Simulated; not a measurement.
**Run report: CoO, single-point calculation (part 1 of 2)**

System: CoO (4 atoms in the cell).
Method: DFT PBE+U, scalar-relativistic, plane waves, PAW, Ueff = 2 eV on Co atom 1 d; Ueff = 2 eV on Co atom 3 d, spin-polarised.

The structure derives from an entry of the Crystallography Open Database. It belongs to a series of runs on one base structure; here: ferromagnetic start, free, natural orbitals of the symmetric run filled by rank. Figures and captions count atoms from 1; the log counts them from 0 in places.

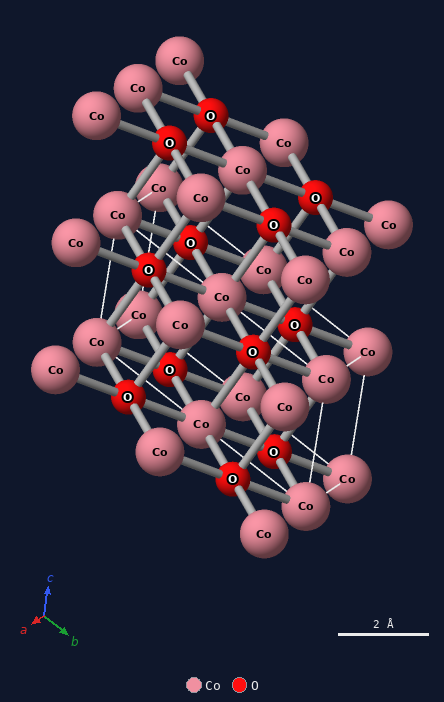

The input geometry (ball-and-stick view of the cell of the calculation, repeated 2 × 1 × 2, seen slightly off an axis). Near neighbours in the crystal (not all of them lie inside the picture): Co has 6 O at 2.11 to 2.13 Å; O has 6 Co at 2.11 to 2.13 Å.

## Results in brief

| quantity | value |
| --- | --- |
| outcome | converged |
| space group (tolerance 0.01 Å) | I4/mmm (139) |
| electrons treated | 46 |
| free energy | −11383.1704 eV |
| Fermi energy | 14.070 eV |
| gap on the k-point mesh | 0.39 eV |
| net moment of the cell | 6.00 μB |
| integrated absolute moment | 6.02 μB |
| pressure | 8.58 GPa |
| largest force (length of the vector) | under 0.001 eV/Å |
| hardware | 2 threads of Arm Neoverse N1, 98 GiB of memory available, shared host |
| wall time | 84 s (CPU time 2.7 min) |
| peak memory | 0.73 GiB |

## Remarks

The cell is under a pressure of 8.6 GPa at this level, so it is not at its volume of zero pressure.

## Input file
```yaml
crystal:
  lattice:
    - [-1.50800044, 1.50800044, 2.10725036]
    - [3.01600088, -3.01600088, 4.21450072]
    - [1.50800044, 1.50800044, -2.10725036]
  atoms:
    - { symbol: Co, position: [0.0, 0.0, 0.0], spin: 3.0 }
    - { symbol: O, position: [0.5, 0.25, 0.0] }
    - { symbol: Co, position: [0.0, 0.5, 0.0], spin: 3.0 }
    - { symbol: O, position: [0.5, 0.75, 0.0] }
basis:
  ecutwfc: 420
  ecutrho_ratio: 4
kpoints:
  mp_grid: { grid: [9, 9, 9] }
hamiltonian:
  xc: pbe
  hubbard:
    sites:
      - { site: 0, l: d, u_eff: 2.0, starting_ns: [{ spin: up, occupation_matrix: s0up }, { spin: down, occupation_matrix: s0down }] }
      - { site: 2, l: d, u_eff: 2.0, starting_ns: [{ spin: up, occupation_matrix: s2up }, { spin: down, occupation_matrix: s2down }] }
    occupation_matrices:
      s0up:
        matrix:
          - [0.97, 0.0, 0.0, 0.0, 0.0]
          - [0.0, 0.97, 0.0, 0.0, 0.0]
          - [0.0, 0.0, 0.97, 0.0, 0.0]
          - [0.0, 0.0, 0.0, 0.97, 0.0]
          - [0.0, 0.0, 0.0, 0.0, 0.97]
      s0down:
        matrix:
          - [0.02, 0.0, 0.0, 0.0, 0.0]
          - [0.0, 0.97, 0.0, 0.0, 0.0]
          - [0.0, 0.0, 0.02, 0.0, 0.0]
          - [0.0, 0.0, 0.0, 0.97, 0.0]
          - [0.0, 0.0, 0.0, 0.0, 0.02]
      s2up:
        matrix:
          - [0.97, 0.0, 0.0, 0.0, 0.0]
          - [0.0, 0.97, 0.0, 0.0, 0.0]
          - [0.0, 0.0, 0.97, 0.0, 0.0]
          - [0.0, 0.0, 0.0, 0.97, 0.0]
          - [0.0, 0.0, 0.0, 0.0, 0.97]
      s2down:
        matrix:
          - [0.02, 0.0, 0.0, 0.0, 0.0]
          - [0.0, 0.97, 0.0, 0.0, 0.0]
          - [0.0, 0.0, 0.02, 0.0, 0.0]
          - [0.0, 0.0, 0.0, 0.97, 0.0]
          - [0.0, 0.0, 0.0, 0.0, 0.02]
    ns_hold: { iters: 10 }
scf:
  occupations: { method: gaussian, width: 0.05 }
  lower_state_search: "off"
  max_iter: 150
output:
  forces: true
  stress: true
  eigenvalues: true
  populations: true
  hubbard: { sites: [{ site: 0, l: d }, { site: 2, l: d }] }
  write_density: true
  write_potential: true
  elf: true
  volumetric_format: npy
magnetization:
  spin_polarized: true
```

Command:
```bash
dft run input.yaml --threads 2 --pin off --max-ram 3072MiB --backend cpu --events-out ev --progress --plain --runs-dir out
```

## The program's output
```
Co: projections on atomic orbitals take those of the free atom [Ne] 3s2 3p6 3d7 4s2, of charge +0.00 (hamiltonian.pseudopotentials.projection_atoms); the dataset's partial waves leave at most 1.4e-6 of an orbital's norm unspanned inside its sphere
O: projections on atomic orbitals take those of the free atom [He] 2s2 2p4, of charge +0.00 (hamiltonian.pseudopotentials.projection_atoms); the dataset's partial waves leave at most 1.9e-8 of an orbital's norm unspanned inside its sphere
Engine: dft, aarch64-unknown-linux-gnu
Pseudopotentials: kind: paw
Pseudopotential: Co, paw, valence charge 17, recommended cutoff 420 eV (normal), Co.paw
Pseudopotential: O, paw, valence charge 6, recommended cutoff 420 eV (normal), O.paw
Functional definition: PBE
  parameter kappa = 0.804
  parameter beta = 0.06672455060314922
  exchange = pbe_x(kappa = kappa, mu = beta*pi^2/3)
  correlation = pbe_c(beta = beta)
Crystal: 4 atoms, lattice volume = 38.336 Å³
Basis set: ecut = 420 eV, 711 PW (Γ), exchange–correlation on 48×90×48 points (8 copies of the dense FFT grid, shifted against one another)
Bands: 32, of which v1, the nominal top of the filled ones, is band 23 counted from 1 (22 counted from 0)
Symmetry: 8 space group operations
Space group: I4/mmm (ITA 139), of the structure as read, at distance tolerance 3.4e-5 Å
Magnetic group: BNS 139.531 (UNI 1191), of the structure as read, at distance tolerance 3.4e-5 Å
k-points: 205 of 729
Non-local potential: Co, projectors of the file, l = 0: 3, l = 1: 2, l = 2: 3, l = 3: 1
Non-local potential: O, projectors of the file, l = 0: 2, l = 1: 2, l = 2: 1
PAW form: soft (Blöchl's): semilocal exchange-correlation on the pseudo side does not see the compensation charge
PAW one-centre angular grid: Co, 590 points (default); XC on 64 Gauss nodes
PAW one-centre angular grid: O, 110 points (default); XC on 64 Gauss nodes
Initial density: superposition of atomic densities (chi_scale 0.1, normalization cell, long waves kept (reshape's long-wave potential 0.00 eV rms))
Starting moments: Σ|m| = 6 μB on 2 of 4 sites
Initial wavefunctions: pseudopotential atomic-orbital guess
Functional: x = pbe(κ = 0.804, μ = 0.2195149727645171), c = pbe(β = 0.06672455060314922)
```
